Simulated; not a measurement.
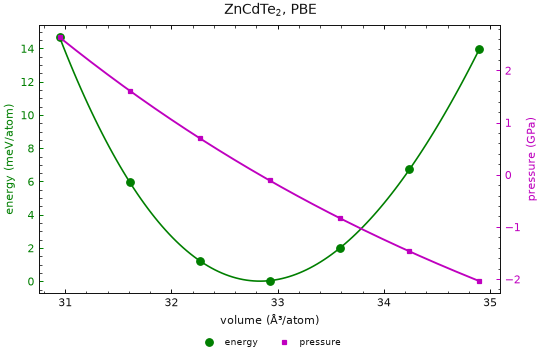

Energy and pressure against volume for ZnCdTe₂, space group R3m (No. 160).

A third-order Birch–Murnaghan fit gives V0 = 32.83 Å³/atom, B0 = 38.7 GPa and B′ = 4.8. The energy is 14.66 meV/atom at volume 30.95 Å³/atom and 13.97 meV/atom at 34.90 Å³/atom; the lowest computed point is at volume 32.92 Å³/atom (0.03 meV/atom). The pressure falls from 2.63 GPa at volume 30.95 Å³/atom to −2.04 GPa at 34.90 Å³/atom, and changes sign near 32.83 Å³/atom.

Computed with an electronic-structure code: plane-wave DFT, no spin polarisation; energies at scaled volumes of the given cell, shape and fractions fixed, counted from the fit's minimum, third-order Birch-Murnaghan fit. Level: PBE.

```json
{"setting": "k mesh", "value": "7×7×7"}
{"setting": "occupations", "value": "Fermi–Dirac"}
{"setting": "smearing width", "value": "0.05 eV"}
{"setting": "potentials", "value": "built-in PAW"}
{"setting": "wave cutoff", "value": "420 eV"}
{"setting": "density cutoff", "value": "1680 eV"}
```

Cell as given: a = 7.849 Å, b = 7.849 Å, c = 7.849 Å, α = 33.57°, β = 33.57°, γ = 33.57°; 4 atoms.

Keep in mind: the atomic fractions, and in a volume scan the shape, are frozen while scaling, which makes layered, chain and framework solids too stiff.

Time and hardware: the PBE equation of state behind this (4 atoms in its input) took 57 s on 2 threads of Intel Xeon Platinum 8488C (Sapphire Rapids). The host was shared, so the time is rough. The program was a development build.
